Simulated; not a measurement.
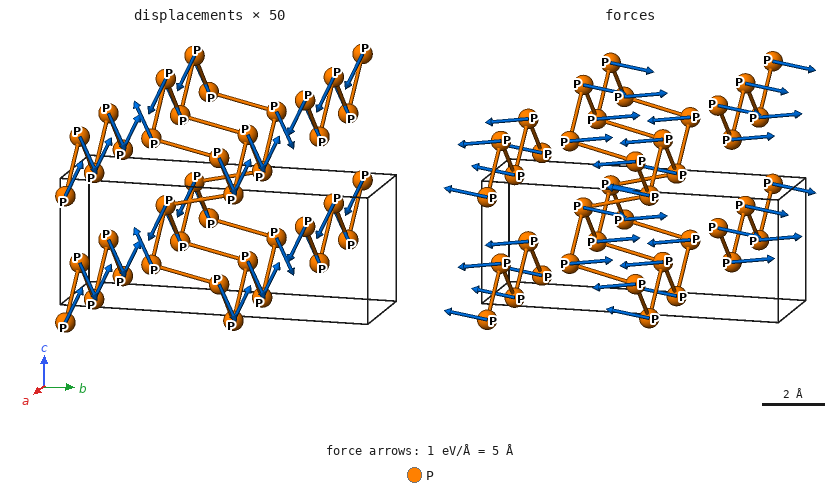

Left: a symmetric starting cell of P (made from another compound by putting P in place of As), with blue arrows for the displacements applied to it (without the part that the change of the cell carries along). Right: the displaced structure with the computed forces. Besides, the cell is strained by −3.0 % along c, −3.5 % along b, −4.7 % along a (volume −10.8 %). The picture is a ball-and-stick view of the conventional cell (2 times the calculation's cell), repeated 2 × 1 × 2 with one cell outlined, seen slightly off an axis. Lengths and directions refer to the drawn axes.

Computed with DFT PBE, scalar-relativistic, plane waves, PAW. Settings: plane-wave cutoff 420 eV; k-point mesh 14 × 14 × 10; occupations gaussian; smearing width 0.1 eV; no spin polarisation.

Where do the forces point?

Atoms are displaced by 0.03 Å relative to the cell. No relaxation follows. The starting cell wasn't computed here and needn't be at equilibrium, so the pressure needn't be due to the change alone. The pressure is 5.6 GPa (not all of it need come from the change, since the unchanged cell can be under pressure at this level too). The principal stresses (compression positive) are 7.9 GPa along a, 4.9 GPa along c, 3.9 GPa along b. The largest forces, 0.3 eV/Å, act on 4 P atoms of the calculation's cell. Among the bonded contacts that change: P–P 2.342 → 2.217 Å, P–P 2.329 → 2.282 Å. The space group stays Cmce (No. 64). The forces point partly back against the displacements (cosine −0.29).

Timing: the PBE single point behind this (4 atoms in its input) took 21 s of wall time on one thread (processor not recorded). Command: `dft run input.yaml --threads 1 --pin off --max-ram 1331MiB --backend cpu --events-out ev --progress --plain --runs-dir out`. The program was a development build.
